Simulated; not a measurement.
**WS2: single-point calculation (part 2 of 2)**

WS2 (P6₃/mmc, 6 atoms in the cell); DFT PBEsol+U, scalar-relativistic, plane waves, PAW, Ueff = 8 eV on W atom 1 d; Ueff = 8 eV on W atom 2 d, spin-polarised; cutoff 420 eV, 7×7×2 k-mesh, Gaussian smearing of 0.05 eV, collinear spins. The structure derives from an entry of the Crystallography Open Database. It belongs to a series of runs on one base structure; here: antiferromagnetic start, free.

Geometry of the input (Å; fractional positions):
```
3.1800  0.0000  0.0000
-1.5900  2.7540  0.0000
0.0000  0.0000  12.5000
W  0.3333  0.6667  0.2500
W  0.6667  0.3333  0.7500
S  0.3333  0.6667  0.6200
S  0.6667  0.3333  0.1200
S  0.3333  0.6667  0.8800
S  0.6667  0.3333  0.3800
```

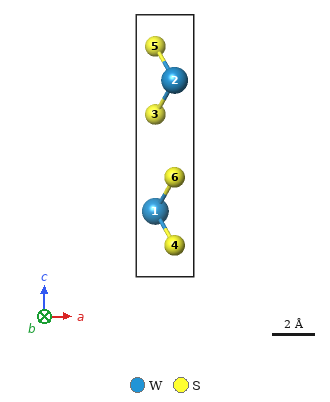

The structure as given in the input (ball-and-stick view of the cell of the calculation, along the b axis; atoms are numbered from 1 in the order of the input).

## Output, continued
```
--- Per-component energies (eV) ---
  E_band       = -397.504268
  E_kinetic    = 1336.435146
  E_local      = -3473.927771  (includes V_loc(G=0)·N_el)
  E_nonlocal   = 124.947494
  E_hartree    = 1364.090988
  E_xc         = -916.327677
  E_vxc        = -828.521176  (∫ρ·V_xc dr)
  E_hubbard    = 14.553099  (on-site DFT+U / exact-exchange correction)
  E_vhub       = -8.298534  (the Hubbard potential's part of the band-sum identity)
  E_paw        = -19210.456168  (= ΣΔE_a)
  E_vpaw       = -276.318734  (= ΣTr[D̂ρ^β])
  E_aug_tail   = -0.000116  (compensation charges beyond the density's cutoff)
  E_ewald      = -3277.545019
  E_core_change = 0.691382  (= ΣΔE_core)
  E_smearing   = -0.002197  (= −TS)
  E_closure    = 0.000000  (closes the sum)
  Σ components = -24037.540839   (vs F -24037.540839, Δ=0.00e0)
--- Specified on-site occupations, and those of the state reported ---
  electrons in the specified blocks: 4.2000 specified, 9.3512 found
  site 0 (l=d) ↑: largest change of an orbital's occupation 0.4660; electrons 2.0000 specified, 3.2874 found; spectral distance 0.7906
  site 1 (l=d) ↓: largest change of an orbital's occupation 0.4660; electrons 2.0000 specified, 3.2874 found; spectral distance 0.7906
  site 0 (l=d) ↓: largest change of an orbital's occupation 0.3506; electrons 0.1000 specified, 1.3882 found; spectral distance 0.6256
  site 1 (l=d) ↑: largest change of an orbital's occupation 0.3506; electrons 0.1000 specified, 1.3882 found; spectral distance 0.6256
--- Forces (eV/Å), atoms counted from 1 ---
  atom   1  W      0.00000000     0.19816038     0.00000000
  atom   2  W     -0.00000000    -0.19816033     0.00000000
  atom   3  S      0.00000000     0.10612191     0.34914186
  atom   4  S     -0.00000000    -0.10612191     0.34914185
  atom   5  S      0.00000000     0.10612191    -0.34914186
  atom   6  S     -0.00000000    -0.10612191    -0.34914185
  max |Σ_I F_I| component: 4.48e-8 eV/Å
--- Stress (GPa, compression-positive) ---
       12.804565       0.000000       0.000000
        0.000000      17.689512       0.000000
        0.000000       0.000000      -2.128601
  P = ⅓ Tr σ = 9.4552 GPa (94.552 kbar)
--- Band table (eV; the first three rows and the last of 64) ---
  k-point 0 ↑: bands = ["-63.7375", "-62.9725", "-28.0959", "-28.0513", "-27.9736", "-27.0974", "-27.0463", "-26.9905", "-4.0775", "-3.8329", "-2.6737", "-2.2132", "2.1714", "4.6574", "5.0083", "7.3824", "7.8052", "8.4520", "8.9210", "9.0820", "9.0881", "9.6672", "9.7480", "9.8000", "9.8200", "12.7285", "12.9147", "13.3641", "13.3712", "13.4790", "14.1257", "14.2157", "14.2757", "15.1283"]
  k-point 1 ↑: bands = ["-63.7375", "-62.9724", "-28.0959", "-28.0514", "-27.9736", "-27.0974", "-27.0463", "-26.9905", "-3.9861", "-3.9538", "-2.4958", "-2.3706", "2.2098", "4.6573", "4.9168", "7.3981", "7.9250", "8.5919", "8.9424", "9.0820", "9.0915", "9.4330", "9.6688", "9.7944", "9.8181", "12.7304", "13.0240", "13.3628", "13.3699", "13.4802", "14.1276", "14.2165", "14.2914", "15.1255"]
  k-point 2 ↑: bands = ["-63.7299", "-62.9725", "-28.1198", "-28.0848", "-27.9902", "-27.0851", "-27.0600", "-27.0504", "-3.7432", "-3.4991", "-2.4904", "-2.0761", "2.6879", "5.1417", "5.3055", "6.9737", "7.0613", "7.9288", "8.3085", "8.3947", "8.6173", "9.2147", "9.3506", "9.7088", "9.8781", "12.1213", "12.3111", "12.8229", "13.2001", "13.8606", "14.1570", "14.3738", "14.7412", "15.1471"]
  k-point 31 ↓: bands = ["-63.7140", "-62.9616", "-28.2579", "-28.1457", "-28.0444", "-27.3033", "-27.0832", "-27.0425", "-2.3346", "-2.1011", "-1.6222", "-1.5877", "3.0875", "4.8273", "5.5966", "5.8127", "6.1117", "6.6167", "6.6409", "7.4108", "7.6170", "8.5842", "8.8357", "8.8653", "8.9794", "10.9525", "12.2699", "13.0554", "13.6791", "14.7520", "14.7690", "14.9083", "15.7216", "15.8396"]
Occupation matrices written to [file]
--- Löwdin populations: 6 sites ---
  site symbol       q [e]    m [muB]
     0      W     13.3183     1.9422
     1      W     13.3183    -1.9422
     2      S      6.2263     0.1830
     3      S      6.2263    -0.1830
     4      S      6.2263     0.1830
     5      S      6.2263    -0.1830
  spilling = 0.008814 (of n_electrons = 52.000000)
--- Occupation matrices: 2 shells (run DFT+U table (all-electron-ortho-atomic); ε = 7.98e-3) ---
  W0 d_5D: site group D3h (-6m2)
  W0 d_5D up     Tr n = 3.2874  λ = 0.455 0.485 0.486 0.925 0.937  [x2-y2 0.99 E'(0.99) | 2× xz 0.50 E''(1.00) | xy 1.00 E'(1.00) | z2 0.99 A1'(0.99)]
  W0 d_5D dn     Tr n = 1.3882  λ = 0.119 0.173 0.359 0.367 0.371  [z2 0.88 A1'(0.88) | xy 1.00 E'(1.00) | 3× xz 0.33 E''(0.67)]
  specified occupation → W0 d_5D up: matrix, ‖Δ‖_F = 0.7963, Tr Δ = -1.2874, displaced = 0.7311, d_λ = 0.7906; orbital distance = 0.1410
  specified occupation → W0 d_5D dn: matrix, ‖Δ‖_F = 0.6256, Tr Δ = -1.2882, displaced = 0.6441, d_λ = 0.6256; orbital distance = 0.0000
  W1 d_5D: site group D3h (-6m2)
  W1 d_5D up     Tr n = 1.3882  λ = 0.119 0.173 0.359 0.367 0.371  [z2 0.88 A1'(0.88) | xy 1.00 E'(1.00) | 3× xz 0.33 E''(0.67)]
  W1 d_5D dn     Tr n = 3.2874  λ = 0.455 0.485 0.486 0.925 0.937  [x2-y2 0.99 E'(0.99) | 2× xz 0.50 E''(1.00) | xy 1.00 E'(1.00) | z2 0.99 A1'(0.99)]
  specified occupation → W1 d_5D up: matrix, ‖Δ‖_F = 0.6256, Tr Δ = -1.2882, displaced = 0.6441, d_λ = 0.6256; orbital distance = 0.0000
  specified occupation → W1 d_5D dn: matrix, ‖Δ‖_F = 0.7963, Tr Δ = -1.2874, displaced = 0.7311, d_λ = 0.7906; orbital distance = 0.1410
  Tr n, λ and their labels are of the run-group-symmetrised matrices; stabiliser: 8 of 48 elements of G0×{1,Θ} (closed), max defect 4.9e-8 at τ = 1.7e-3
```

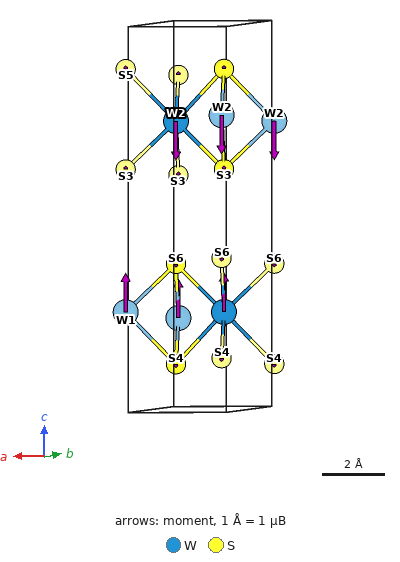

Magnetic moments of the sites as pink arrows (ball-and-stick view of the cell of the calculation, seen at an oblique angle; neighbours outside the cell are drawn fainter; atoms are numbered from 1 in the order of the input); small moments hardly show. The run is collinear, so the axis drawn is arbitrary. Site moments: W2 (−1.28 μB); W1 (1.28 μB); S4, S6 (−0.12 μB); S3, S5 (0.12 μB). They are counted near the atoms and needn't add up to the moment of the cell.

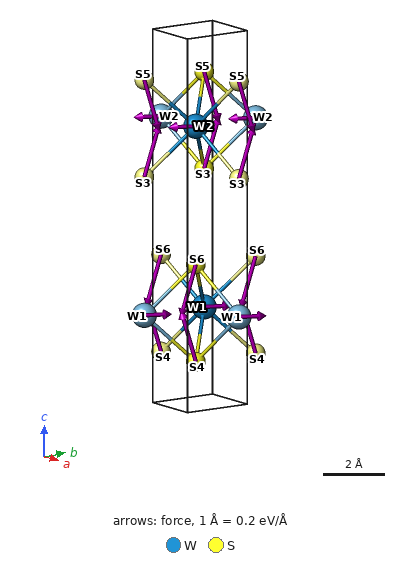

Forces on the atoms as pink arrows (ball-and-stick view of the cell of the calculation, seen slightly off an axis; neighbours outside the cell are drawn fainter; atoms are numbered from 1 in the order of the input). The largest act on all 4 S atoms (0.36 eV/Å); W1, W2 (0.20 eV/Å). The geometry is not a stationary point of this energy.

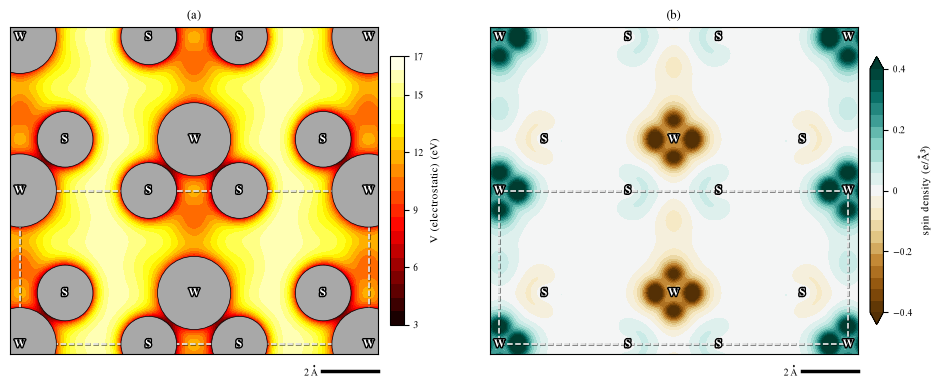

(a) electrostatic potential energy of an electron; (b) spin density on the (110) plane of the conventional cell of the magnetic structure. Grey discs, where drawn, cover atomic cores. The plane passes through W and S nuclei. The cell of the calculation (6 atoms) carries 0.0 μB net. Outside the cores the potential energy rises away from the atoms and is highest about 2.3 Å from the nearest atoms; outside the discs it spans about 12 eV, and its zero is arbitrary. The plotted fields are those of the smooth pseudo-waves, so they aren't physical inside the PAW spheres.

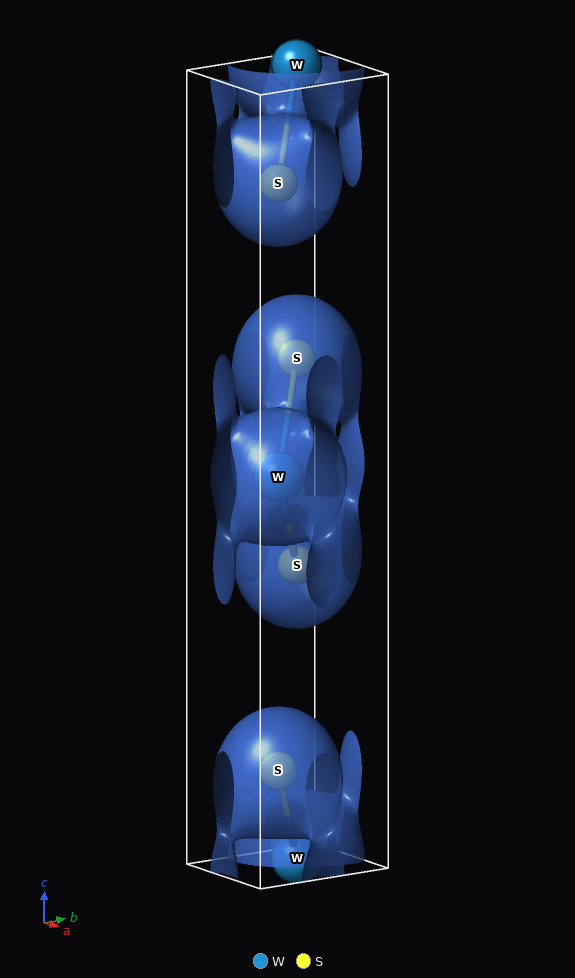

Isosurface of the valence electron density at 0.5 e/Å³ (blue), seen slightly off an axis. Sticks mark near contacts. The outline is the cell set on symmetry axes of the magnetic structure. At this value the density is joined into sheets; it holds about 70 % of the electrons treated as valence (semicore included). On the grid the lowest density along these lines, outside the cores, is 0.57 e/Å³ (W–S, 2.45 Å).

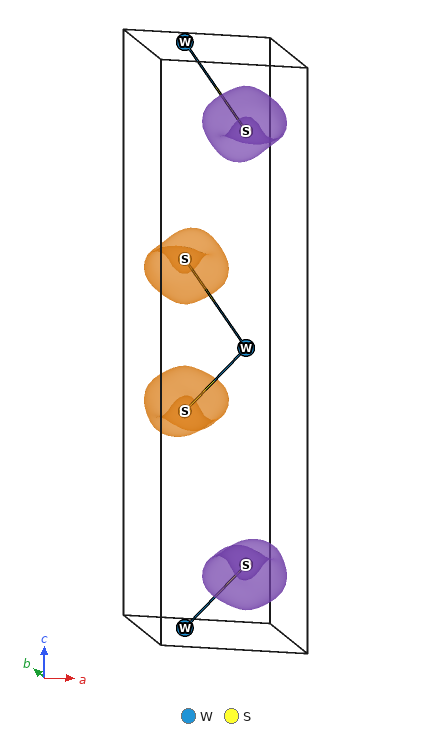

Isosurfaces of the magnetisation density (up minus down) at +0.03 (orange) and −0.03 e/Å³ (purple), seen slightly off an axis. Sticks mark near contacts. The outline is the cell set on symmetry axes of the magnetic structure. The cell of the calculation (6 atoms) carries 0.0 μB net.

## Key numbers

| quantity | value |
| --- | --- |
| outcome | converged |
| space group (tolerance 0.01 Å) | P6₃/mmc (194) |
| electrons treated | 52 |
| free energy | −24037.5408 eV |
| Fermi energy | 11.440 eV |
| gap on the k-point mesh | none (metallic) |
| net moment of the cell | 0.00 μB |
| integrated absolute moment | 4.42 μB |
| pressure | 9.46 GPa |
| largest force (length of the vector) | 0.365 eV/Å |
| wall time | 12 s (CPU time 46 s) |
| peak memory | 0.62 GiB |

## Notes

Warnings of the run: the occupation matrices lower the symmetry. Spin–orbit coupling is left out, which matters for W.

Hardware used: 4 threads of Intel Xeon Platinum 8488C (Sapphire Rapids). The host was shared with other jobs. The program was a development build.
